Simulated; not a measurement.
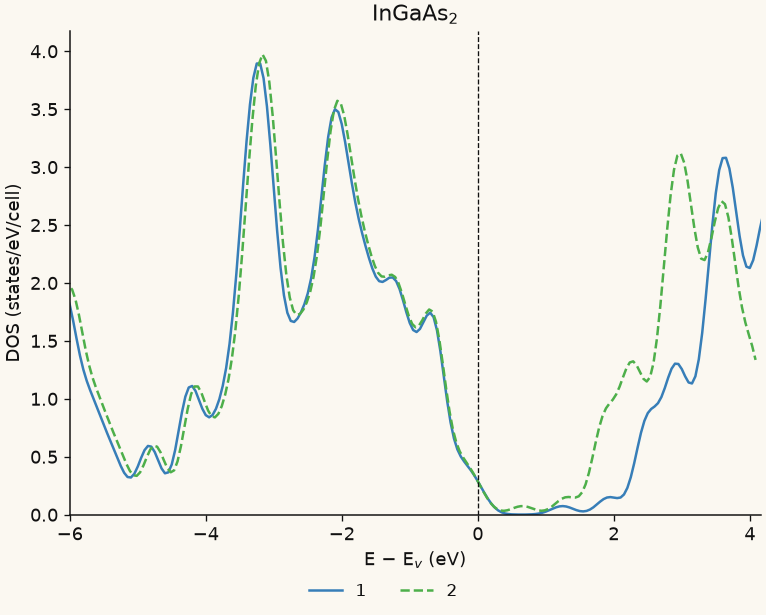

Total densities of states of InGaAs2, space group P-4m2 (No. 115), 4 atoms in the cell, by two methods on the same cell. The curves are built from the levels of the k mesh with Gaussians 0.4 eV wide, which also blur the band edges. Each is counted from its own valence-band top.

> Which curve is which? The methods: HSE06, PBE0.

1 is PBE0; 2 is HSE06. PBE0 gives a gap of 1.25 eV and HSE06 gives a gap of 0.66 eV.

Settings. PBE0: DFT, PBE0, plane waves, PAW, no spin polarisation, 4×4×4 k mesh, 420 eV cutoff. HSE06: DFT, HSE06, plane waves, PAW, no spin polarisation, 4×4×4 k mesh, 420 eV cutoff, Fermi-Dirac smearing of 0.02 eV.

Of two timed runs behind this (inputs of 4 atoms), the shorter took 2.2 min of wall time and the longer 2.4 min, on 2 threads of Arm Neoverse V1. The hosts were shared, and the program was a development build.
